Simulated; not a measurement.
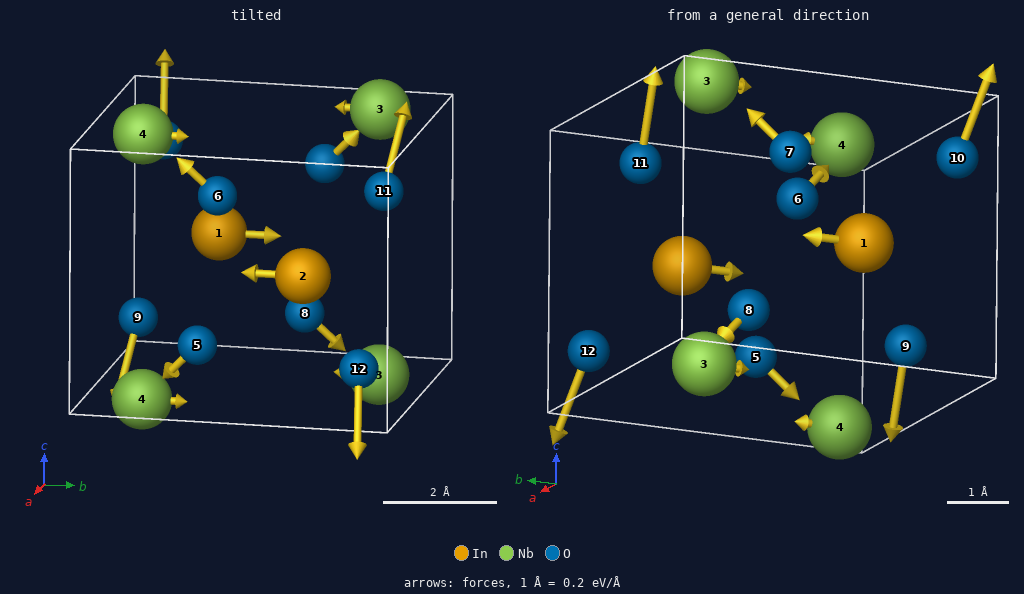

A spheres-only picture of a crystal structure, seen slightly off an axis and from a general direction. Thin lines show the simulation cell, with boundary atoms drawn in all their periodic places. The arrows are the computed forces on the atoms.

System: NbInO4. Method: DFT, PAW plane waves, r2SCAN; plane waves up to 500 eV, 5×5×5 k-mesh, Gaussian smearing of 0.079 eV, no spin polarisation.

Question: Do the forces show a relaxed structure?

Answer: No. The atoms still feel forces of up to about 0.28 eV/Å, far above a usual threshold of 0.01 to 0.03 eV/Å.

Question: Which atom has the biggest force on it?

Answer: O9, O10, O11 and O12, about 0.28 eV/Å.

The picture shows a structure as deposited in the Crystallography Open Database, scaled to 101.2 % of the listed volume; the geometry isn't optimised. A calculation with the program used it as input.

The run behind this (12 atoms in its input) took 2.7 min of wall time on one thread (processor not recorded). The program was a development build.
